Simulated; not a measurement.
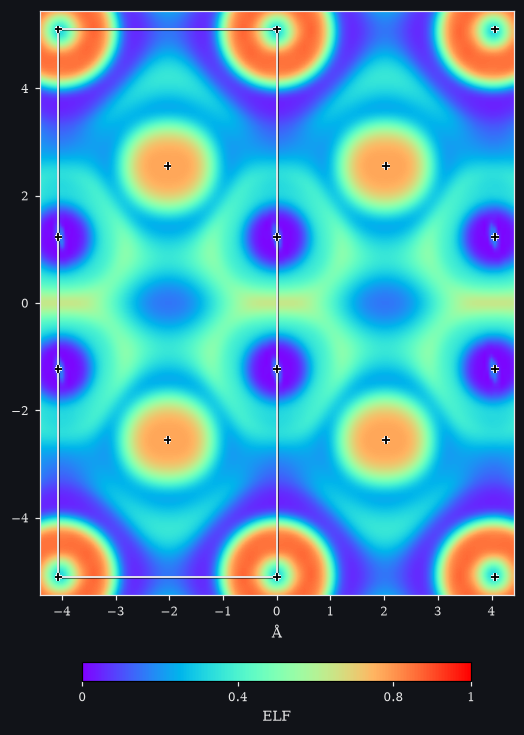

The ELF on a plane through atoms (crosses mark nuclei in the plane).

Theory: DFT r2SCAN, scalar-relativistic, plane waves, PAW.

Candidates:
A. YGe$_{2}$Rh$_{2}$, a = 4.07 Å, b = 4.07 Å, c = 10.20 Å, α = 90.00°, β = 90.00°, γ = 90.00°. Space group I4/mmm; changed on purpose from its base cell (volume × 0.97, shape and atoms relaxed); computed pressure about 5 GPa in this cell; computed without spin polarisation.
B. Ba$_{3}$PbO, a = 5.60 Å, b = 5.60 Å, c = 5.60 Å, α = 90.00°, β = 90.00°, γ = 90.00°. Space group Pm-3m; changed on purpose from its base cell (volume × 1.06).

Which system is this?

Answer. Candidate A: YGe$_{2}$Rh$_{2}$ on the (010) plane of the conventional cell, which holds Y, Ge and Rh. Ge–Rh (2.42 Å): the ELF is about 0.35 at the midpoint. Ge–Ge (2.47 Å): the ELF peaks at about 0.65 between the atoms.

Wall time of the runs with 5 atoms in the input: r2SCAN single point, 35 s; r2SCAN fixed-volume relaxation, 5.1 min. They ran on one thread of Arm Neoverse V2. This isn't a like-for-like benchmark. The hosts were shared, so the times are rough. The program was a development build.
